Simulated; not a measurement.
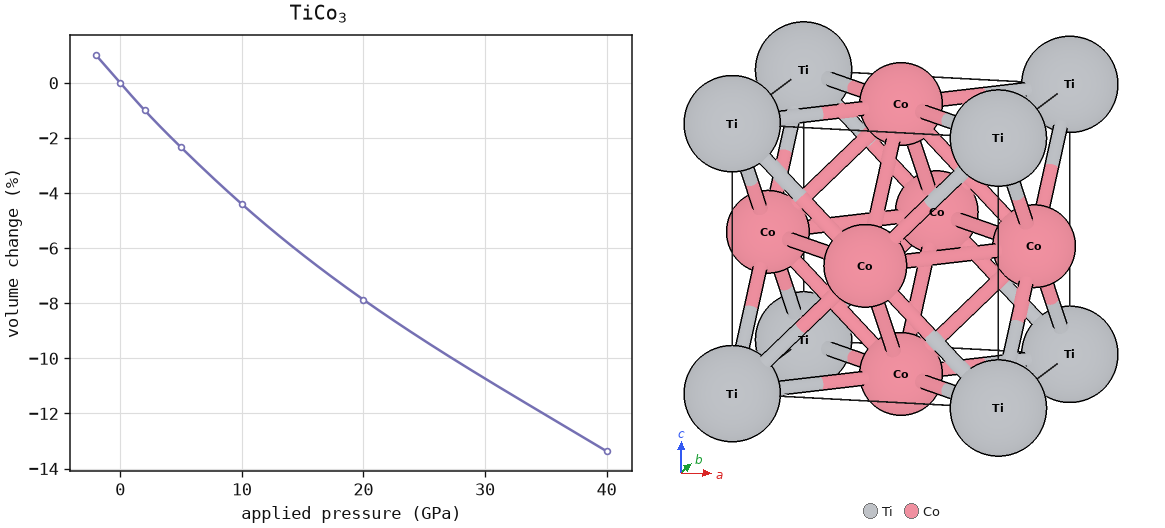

The figure shows the volume change against applied pressure for TiCo₃, space group Pm-3m (No. 221). The conventional cell is drawn beside the plot.

Cell as given: a = 3.587 Å, b = 3.587 Å, c = 3.587 Å, α = 90.00°, β = 90.00°, γ = 90.00°; 4 atoms.

Calculation: volume, enthalpy and cell of a crystal along a series of hydrostatic pressures at zero temperature, keeping its symmetry; changes are against the given cell; the k mesh follows the cell and the gap; plane waves with PAW datasets, Γ-centred k mesh. Level: r2SCAN, collinear spin. The state reached is ferrimagnetic.

wave cutoff 500 eV; occupations Gaussian; k mesh at zero pressure 12×12×12; smearing width at zero pressure 0.1 eV.

**How does the volume change vary with applied pressure?**

It falls from 1.01 % at applied pressure −2 GPa to −13.37 % at 40 GPa.

**Is there a gap?**

No, the levels on the k mesh show a metal at every point.

Note: state may not be the lowest.

The computed values:

| applied pressure (GPa) | volume change (%) |
| --- | --- |
| −2 | 1.01 |
| 0 | 0.00 |
| 2 | −0.99 |
| 5 | −2.34 |
| 10 | −4.40 |
| 20 | −7.87 |
| 40 | −13.37 |

Timing: 7 timed runs behind this (inputs of 4 atoms) took 2.5 to 6.6 min of wall time each (median 3.3 min), on one thread of Arm Neoverse V2 or Intel Xeon Platinum 8259CL (Skylake/Cascade Lake). Of these: r2SCAN cell relaxation, 6.6 min. The hosts were shared with other jobs. The program was a development build.
